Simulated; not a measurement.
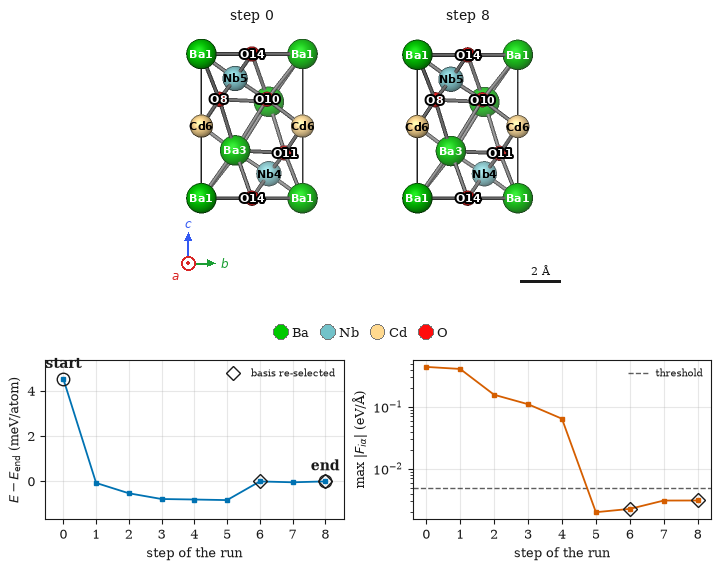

First and last geometry of a relaxation of solid Ba3Nb2CdO9 (built on the database structure type), with the history of the run. A ball-and-stick model of the cell of the calculation, seen along the a axis.

Method: DFT, PBE, plane waves, PAW. Set-up: plane-wave cutoff 420 eV; k-point mesh 6 × 6 × 4; occupations fermi dirac; smearing width 0.02 eV; no spin polarisation; cell and atoms relaxed; force threshold 0.005 eV/Å.

Did the run converge, and what did it change?

Answer. It converged. The largest moves relative to the cell, 0.019 Å, are those of Ba atoms. Largest moves by element: Ba 0.019 Å, O 0.009 Å, Nb 0.003 Å. Cd stays in place. The drawn cell changes as follows: a = b 5.976 → 5.931 Å (−0.8 %), c 7.379 → 7.335 Å (−0.6 %); the volume changes by −2.1 %. Some distances before and after: Ba–O 2.994 → 2.959 Å, Nb–O 1.944 → 1.920 Å, Ba–O 2.948 → 2.927 Å, Nb–O 2.133 → 2.119 Å. The space group stays P-3m1 (No. 164). The energy falls by 4.5 meV per atom in 6 accepted moves (8 points after the start). Largest force component: 0.44 eV/Å at the start, 0.0031 eV/Å at the end. The pressure goes from −3.42 to 0.00 GPa. At 2 points the geometry stayed and the basis and grid were re-selected for the new cell (energy shift of 0.8 meV per atom at most each time). Cost: 9.7 s on 1 × NVIDIA H100 80GB HBM3 with 2 threads of AMD EPYC 7R13 Processor (Zen 3), on a shared host, peak memory 1.3 GiB.
